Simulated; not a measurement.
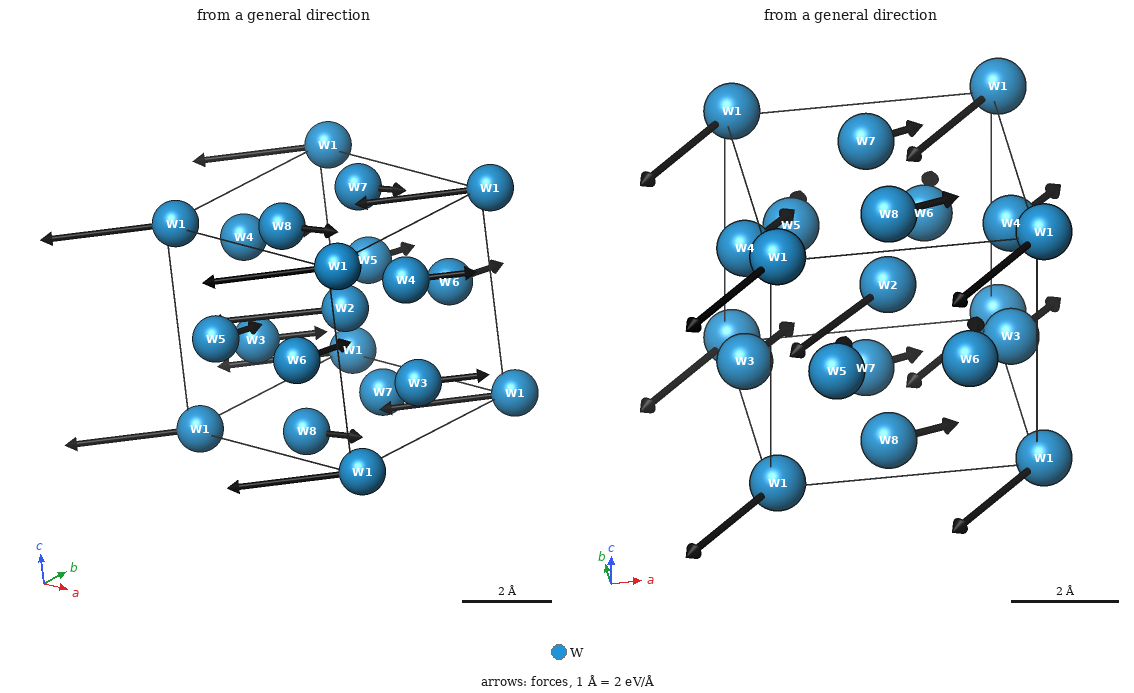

A spheres-only rendering, viewed from two general directions. Atoms at the boundary of the simulation cell (the box) are drawn once for each face, edge or corner they touch. The arrows are the computed forces on the atoms.

System: W. All computed values are from the program, DFT r2SCAN, scalar-relativistic, plane waves, PAW. Settings: a 500 eV plane-wave basis, an 8×8×8 sampling of the Brillouin zone, Gaussian smearing of 0.15 eV, no spin polarisation.

> Could this be the end point of a relaxation?

No. The atoms still feel forces of up to about 5.2 eV/Å, far above a usual threshold of 0.01 to 0.03 eV/Å.

> Where does the largest force act?

W1 and W2, about 5.2 eV/Å.

The structure was taken from a structure as deposited in the Crystallography Open Database. The cell was then strained or its atoms displaced on purpose. It went into a calculation with the program.

Cost: the r2SCAN single point behind this (8 atoms in its input) needed 2.2 min on 2 threads of Arm Neoverse V1, with a peak memory of 1.1 GiB. The host was shared, and the program was a development build.
